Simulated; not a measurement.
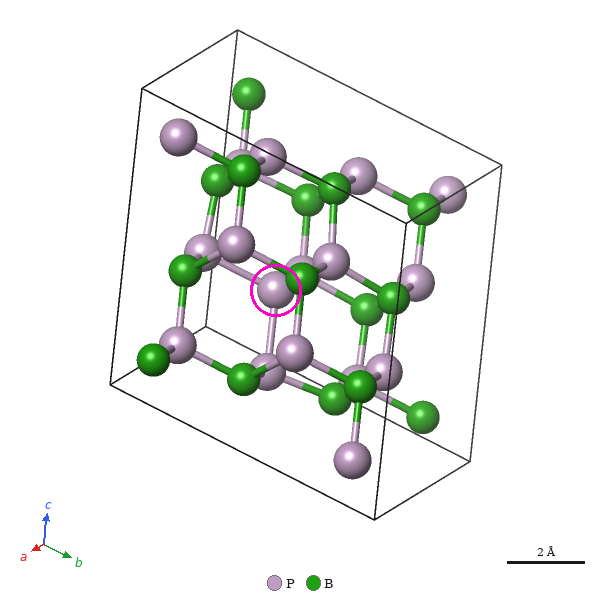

Ball-and-stick drawing of the structure, looking slightly off an axis. One supercell is framed, with atoms on its boundary repeated. The host is BP, in a cell of 32 sites, and the cell carries a charge of +1. A ring marks the defect's site.

Identify the point defect.

Answer. Phosphorus on a boron site (an antisite). It is bonded to four P in a tetrahedral arrangement at about 2.2 Å.

Calculation details: DFT PBE, scalar-relativistic, plane waves, PAW; E_cut = 420 eV, the zone sampled with 2×2×2 points, Gaussian smearing of 0.01 eV, collinear spins.

Is there a net moment in the defective cell?

Answer. Yes, a net moment of 0.5 μB per cell in this solution, though bands are partly filled on the k-mesh, so it needn't be a moment of the defect.

The atoms were relaxed in the host's cell with DFT PBE, scalar-relativistic, plane waves, PAW.

Timing: the PBE relaxation behind this (32 atoms in its input) took 50 s of wall time on 4 threads of Intel Xeon Platinum 8375C (Ice Lake), with a peak memory of 1.1 GiB. The machine was shared, so the time is rough. The program was a development build.
